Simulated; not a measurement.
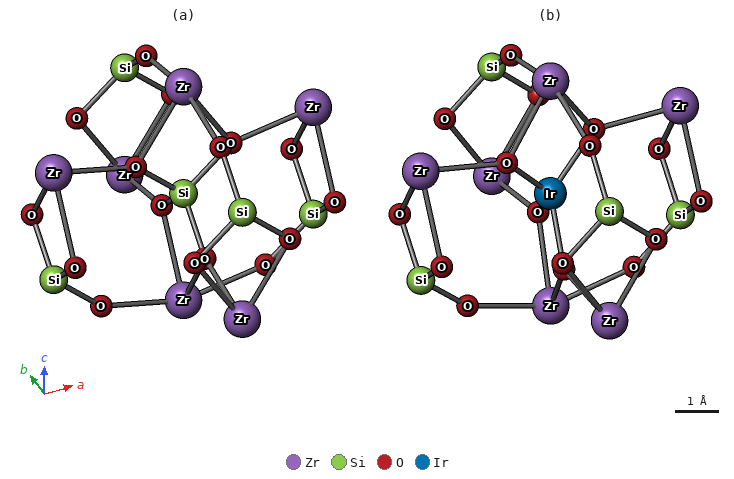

Left: perfect ZrSiO4. Right: the same region with one point defect, after relaxing the atoms in a supercell of 36 sites. Style: ball-and-stick. Shown: the atoms within 3.8 Å of one point, from a free direction.

Computed with DFT PBE, scalar-relativistic, plane waves, PAW. (plane-wave cutoff 420 eV; k-point mesh 2 × 2 × 2; occupations gaussian; smearing width 0.01 eV; collinear spin) The cell is small and the k-mesh coarse, so the numbers are rough. A uniform background neutralises the charged cell. The axes drawn are those of the host's conventional cell.

Q: Which defect is it?

A: A silicon atom is replaced by iridium.

The charge state of the cell is +1.

Q: How does the lattice respond?

A: In the host the Si atom has 4 O at 1.64 Å; the Ir atom ends with 4 O at 1.82 Å. Of the host's atoms, an oxygen atom moves furthest from its site, by 0.34 Å. The cell's net moment is 2.00 μB.

Wall time of the runs with 36 atoms in the input, where recorded: PBE single point, 7.6 s; PBE relaxation, 6.5 min. They ran on 4 threads of Intel Xeon at 2.5 GHz (Skylake/Cascade Lake). This isn't a like-for-like benchmark. The machines were shared, so the times are rough. The program was a development build.
